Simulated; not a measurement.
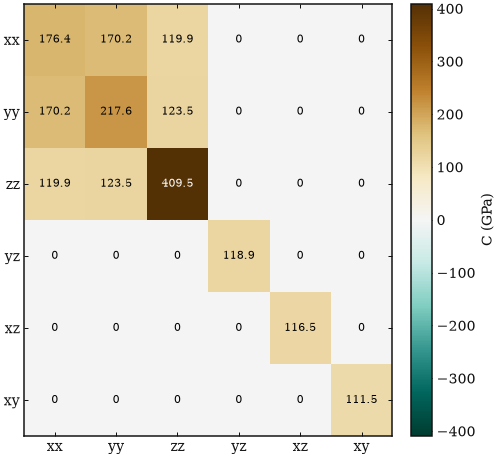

Stiffness matrix in Voigt order for SiNi, space group Pmmn (No. 59).

All six eigenvalues of the matrix are positive (the least is 25.4 GPa), so the crystal is mechanically stable as far as clamped-ion constants can tell (a necessary condition). Over all directions E runs from 42 to 328 GPa, a ratio of 7.9, a strong anisotropy. E is 42 GPa along x, 53 GPa along y and 327 GPa along z, and 282 GPa along the body diagonal x + y + z. The Hill averages are K = 174 GPa and G = 70 GPa with the ions clamped, Poisson's ratio 0.32; K/G = 2.50, above Pugh's empirical 1.75, a sign of ductile behaviour in a metal.

How it was computed, with an electronic-structure code: elastic stress-strain coefficients at zero temperature from small strains of the given cell, Voigt order xx yy zz yz xz xy, Cartesian axes of the cell vectors; plane waves with PAW datasets, Γ-centred k mesh. Level: PBE, no spin polarisation.

- wave cutoff: 420 eV
- k mesh: 14×12×10
- occupations: Fermi–Dirac
- smearing width: 0.15 eV
- ions: clamped
- strain amplitude: 0.005

Starting cell:
```yaml
crystal:
  lattice:
    - [3.04305, 0.00000, 0.00000]
    - [0.00000, 3.26993, 0.00000]
    - [0.00000, 0.00000, 4.71339]
  atoms:
    - { symbol: Si, position: [0.50000, 0.50000, 0.84317] }
    - { symbol: Si, position: [0.00000, 0.00000, 0.15683] }
    - { symbol: Ni, position: [0.50000, 0.50000, 0.34211] }
    - { symbol: Ni, position: [0.00000, 0.00000, 0.65789] }
```

Keep in mind: metal sensitive to the k mesh; no spin polarisation, a magnetic state may lie lower.

The PBE elastic-constant run behind this (4 atoms in its input) needed 2.6 min (wall time) on 2 threads of Arm Neoverse V2, with a peak memory of 0.88 GiB. The command was `dft run input.yaml --threads 2 --pin off --max-ram 7168MiB --backend cpu --events-out ev --progress --plain --runs-dir out`. The host was shared, so the time is rough. The program was a development build.
